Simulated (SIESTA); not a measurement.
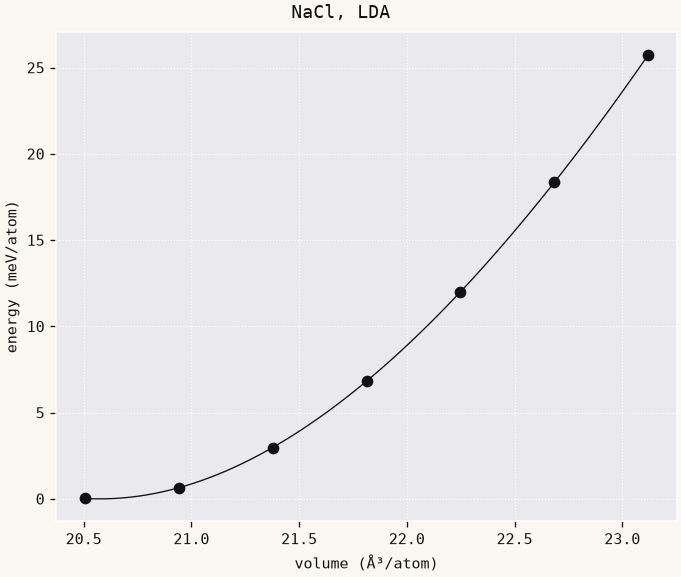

The figure shows the energy against volume for NaCl, space group Fm-3m (No. 225).

The given structure:
```cif
data_structure
_symmetry_space_group_name_H-M 'P 1'
_symmetry_Int_Tables_number 1
_cell_length_a 3.9514
_cell_length_b 3.9514
_cell_length_c 3.9514
_cell_angle_alpha 60.000
_cell_angle_beta 60.000
_cell_angle_gamma 60.000
_cell_volume 43.63
loop_
_atom_site_label
_atom_site_type_symbol
_atom_site_fract_x
_atom_site_fract_y
_atom_site_fract_z
_atom_site_occupancy
Cl1 Cl 0.50000 0.50000 0.50000 1
Na1 Na 0.00000 0.00000 0.00000 1
```

Method: DFT in numerical atomic orbitals with pseudopotentials, no spin polarisation; energies at scaled volumes of the given cell, shape and fractions fixed, counted from the fit's minimum, third-order Birch-Murnaghan fit (SIESTA 5.4.2). Level: LDA.

k mesh 8×8×8; occupations Fermi–Dirac; smearing width 0.05 eV; potentials PseudoDojo 0.4 standard, converted to PSML, two zetas on semicore shells; program settings basis DZP, mesh cutoff 800 Ry.

From this curve and the settings, what does the calculation give for the pressure at the same points?

The pressure falls from 0.13 GPa at volume 20.50 Å³/atom to −2.88 GPa at 23.12 Å³/atom, and changes sign near 20.59 Å³/atom.

| volume (Å³/atom) | pressure (GPa) |
| --- | --- |
| 20.50 | 0.13 |
| 20.94 | −0.55 |
| 21.38 | −1.14 |
| 21.81 | −1.67 |
| 22.25 | −2.12 |
| 22.69 | −2.53 |
| 23.12 | −2.88 |

Keep in mind: the fit and the printed pressures may not fully agree, or the minimum may lie near the end of the range; mulliken charges mean little with such far-reaching orbitals.

Timing: a run of the LDA equation of state behind this (2 atoms in its input) needed 2.7 min of wall time on one thread of Arm Neoverse V2. The host was shared with other jobs, which can slow a run.
